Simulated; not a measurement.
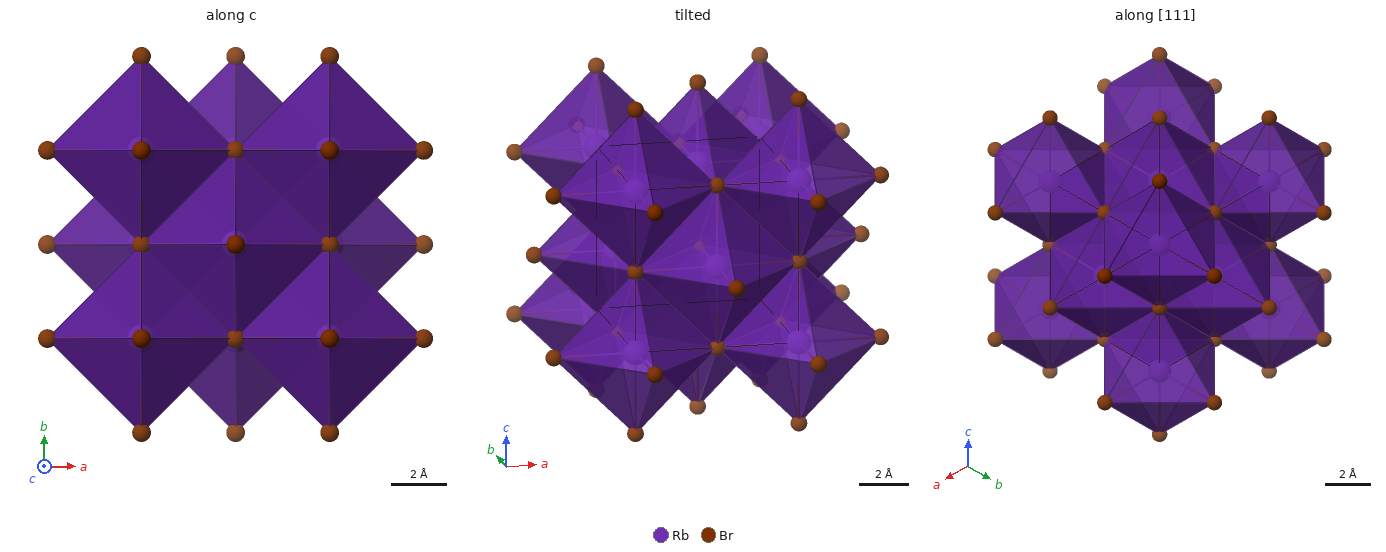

A polyhedral rendering, viewed along the c axis, slightly off an axis and along [111]. Lines trace the edges of the conventional unit cell. A few atoms beyond the faces are included.

The lattice constants are a = 6.922 Å, b = 6.922 Å, c = 6.922 Å, α = 90.00°, β = 90.00°, γ = 90.00°.

Pairs joined by sticks: Br–Rb up to 4.36 Å (cut-off distances).

The composition is RbBr.

**Which Bravais lattice does it have?**

Face-centred cubic.

**Identify the structure type.**

Rock salt (NaCl type).

**Give the coordination environment of Br.**

Each Br has six Rb in an octahedral arrangement at about 3.5 Å.

**How do the coordination polyhedra connect to each other, and what are they?**

The polyhedra are RbBr6 octahedra; they share corners and edges.

Its origin is a structure listed in the Materials Project. Earlier steps of the study may have refined or changed the cell and positions. It was the input of a calculation with the program.

Timing: the run behind this (2 atoms in its input) took 81 s of wall time on one NVIDIA H100 GPU, with 2 threads of AMD EPYC 7R13 (Zen 3). The host was shared, and the program was a development build.
